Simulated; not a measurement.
Given this structure:

Space group Fd-3m:1 (No. 227). a = 6.883 Å, b = 6.883 Å, c = 6.883 Å, α = 90.00°, β = 90.00°, γ = 90.00°
| atom | site | symmetry | x | y | z |
| --- | --- | --- | --- | --- | --- |
| Hf | 8a | -43m | 0.0000 | 0.0000 | 0.0000 |
| Co | 16d | .-3m | 0.1250 | 0.1250 | 0.6250 |

> Before looking at a picture, describe the arrangement of atoms.

Composition: HfCo₂. The lattice is face-centred cubic and the space group Fd-3m (No. 227). Prototype: cubic Laves phase (C15, MgCu₂ type). Cell content 8 Hf, 16 Co; Z = 8. The Hf atoms are each bonded to twelve Co and four Hf (2.85 Å to Co, 2.98 Å to Hf). The Co atoms are each bonded to six Hf and six Co (2.85 Å to Hf, 2.43 Å to Co). The bonds build a three-dimensional framework.

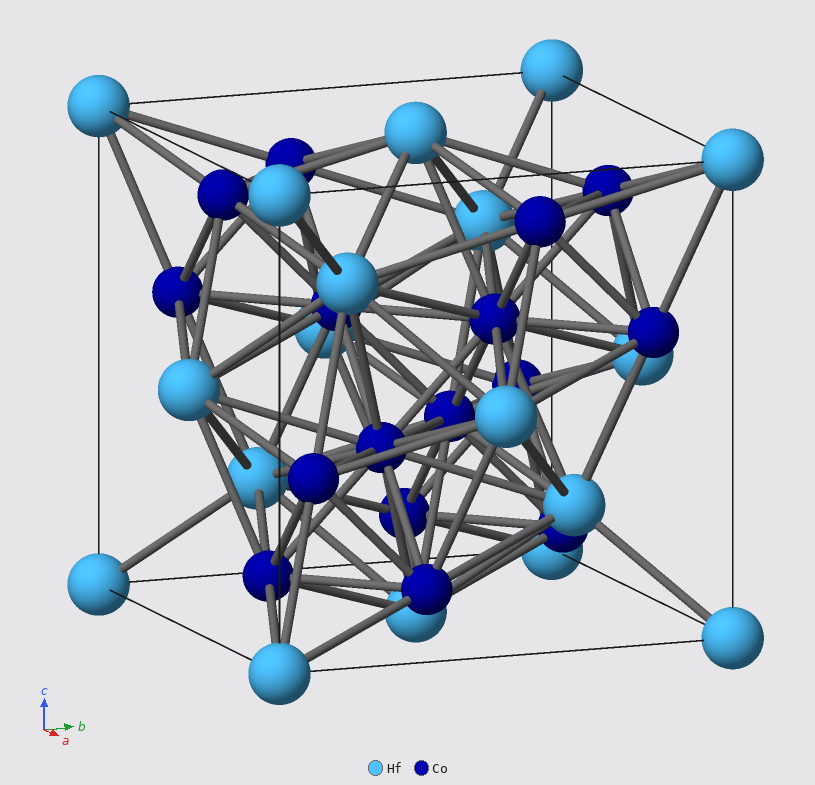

Ball-and-stick drawing of the structure, looking slightly off an axis. Lines trace the edges of the conventional unit cell.

The structure comes from a structure as deposited in the Crystallography Open Database, with elements exchanged, so it need not be a known form of the compound. Cell shown after relaxation with the program, DFT PBE, scalar-relativistic, plane waves, PAW.

Timing: a run of the PBE cell relaxation behind this (6 atoms in its input) took 5.6 min (wall time) on one thread of AMD EPYC 7R43 (Zen 3), with a peak memory of 0.77 GiB. The command was `dft run input.yaml --threads 1 --pin off --max-ram 2560MiB --backend cpu --events-out ev --progress --plain --runs-dir out`. The host was shared, so the time is rough. The program was a development build.
